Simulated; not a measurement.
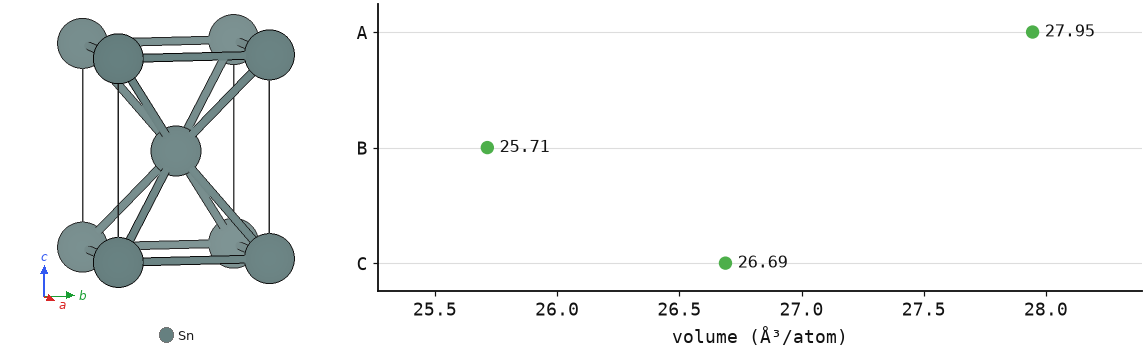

Plotted: volume by functional for Sn, space group Immm (No. 71). The labels are replaced by letters. In alphabetical order the cases are: LDA; PBE; PBE+D3(BJ). The conventional cell is drawn beside the plot.

Cell as given: a = 3.406 Å, b = 3.406 Å, c = 3.406 Å, α = 119.08°, β = 117.16°, γ = 93.29°; 1 atom.

Calculation: volume and cell lengths of one structure relaxed by several density functionals; plane waves with PAW datasets, Γ-centred k mesh. All runs: no spin polarisation.

occupations Gaussian; smearing width 0.1 eV.

The space group named is that of the starting cell.

Which letter stands for which functional?

Answer. A: PBE (27.9 Å³/atom); B: LDA (25.7 Å³/atom); C: PBE+D3(BJ) (26.7 Å³/atom).

Timing: 3 of the runs behind this took 45 to 85 s of wall time each, on 1 to 2 threads of Arm Neoverse V2 or Intel Xeon Platinum 8259CL (Skylake/Cascade Lake). The hosts were shared, and the program was a development build.
